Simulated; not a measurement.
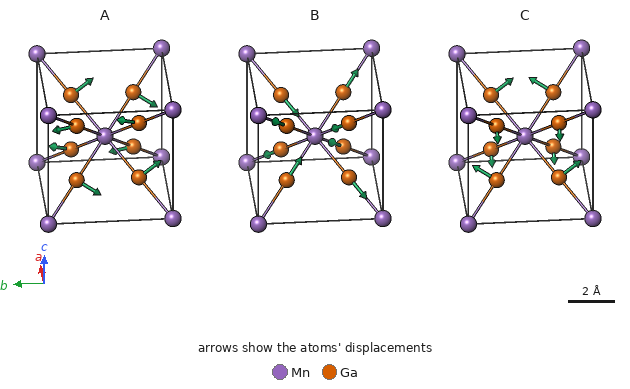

Three optical modes of solid MnGa4 at the zone centre, in no order (one member of each degenerate set). The green arrows are the displacements of the atoms (eigenvector over the root of the mass), of arbitrary overall length and sign. A ball-and-stick model of the conventional cell (2 times the calculation's cell), seen from a free direction. Lengths and directions refer to the drawn axes.

The calculation used DFT PBEsol, scalar-relativistic, plane waves, PAW. Set-up: plane-wave cutoff 420 eV; k-point mesh 10 × 10 × 10; occupations gaussian; smearing width 0.2 eV; collinear spin.

The frequencies depend somewhat on the k-mesh and the smearing.

**Order them from the lowest to the highest frequency (imaginary ones first).**

A (54 cm⁻¹), C (157 cm⁻¹), B (204 cm⁻¹). A, E_u: The Mn atoms stay at rest; atoms of one kind move against one another, with no net shift of their sublattice. C, T₂u: The Mn atoms stay at rest; atoms of one kind move against one another, with no net shift of their sublattice. B, A₂u: The Mn atoms stay at rest; atoms of one kind move against one another, with no net shift of their sublattice. The crystal is metallic in this run.

Timing: the PBEsol phonon run behind this took 7.5 min of wall time on 2 threads of Arm Neoverse V2, with a peak memory of 4.1 GiB. Command: `dft run input.yaml --threads 2 --pin off --max-ram 6144MiB --backend cpu --events-out ev --progress --plain --runs-dir out`. The host was shared with other jobs. The program was a development build.
